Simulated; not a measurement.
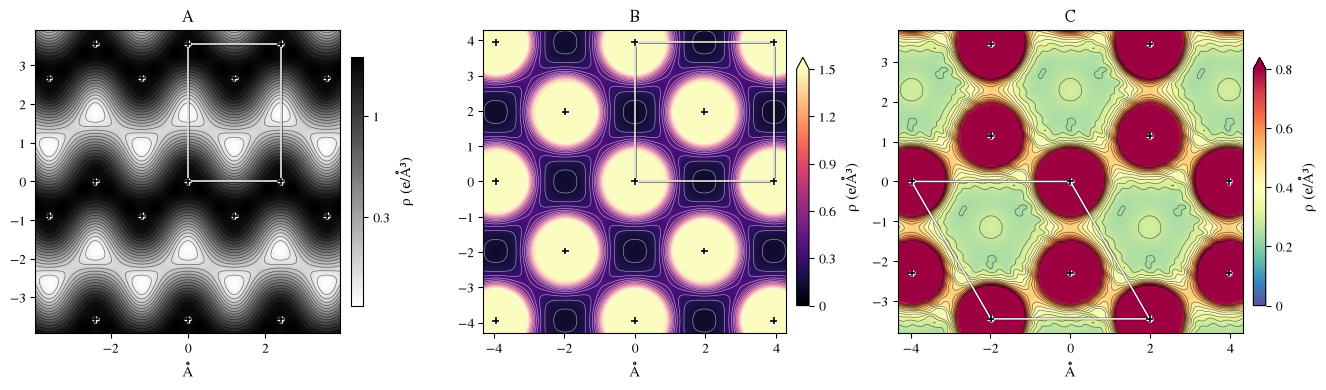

The valence electron density of 3 systems, each on a plane through atoms (crosses mark nuclei in the plane).

Computed with an electronic-structure code, DFT r2SCAN, scalar-relativistic, plane waves, PAW.

System 1: Ni2Ge, the (001) plane of the conventional cell. Space group P6₃/mmc; a cell that goes back to a database of computed crystals (as listed there, or changed since), not necessarily the ambient phase; computed without spin polarisation.

System 2: C, the (010) plane of the conventional cell. Space group I4₁/amd; changed on purpose from its base cell (strain -0.0500 x Voigt [1, 1, 0, 0, 0, 0], atoms carried along); computed pressure about 52 GPa in this cell.

System 3: Pt, the (001) plane of the conventional cell. Space group Fm-3m.

```
CELL_PARAMETERS angstrom
3.94019 0.00000 0.00000
0.00000 3.94019 0.00000
0.00000 0.00000 3.94019
ATOMIC_POSITIONS crystal
Pt 0.00000 0.00000 0.00000
Pt 0.50000 0.50000 0.00000
Pt 0.50000 0.00000 0.50000
Pt 0.00000 0.50000 0.50000
```

Q: Which map belongs to which system?

A: Panel A is system 2, C: the plane holds C. C–C (1.49 Å): ρ at the midpoint is about 1.8 e/Å³. Panel B is system 3, Pt: the plane holds Pt. Pt–Pt (2.79 Å): ρ at the midpoint is about 0.36 e/Å³. Panel C is system 1, Ni2Ge: the plane holds Ni and Ge. Ni–Ge (2.30 Å): the density is about 0.51 e/Å³ at the midpoint.

Wall time of the runs: r2SCAN single point (2 atoms), 3.1 s; r2SCAN cell relaxation (2 runs), 25 s to 3.4 min each. They ran on one thread of Arm Neoverse V2 or Intel Xeon Platinum 8259CL (Skylake/Cascade Lake). This isn't a like-for-like benchmark. The hosts were shared, so the times are rough. The program was a development build.
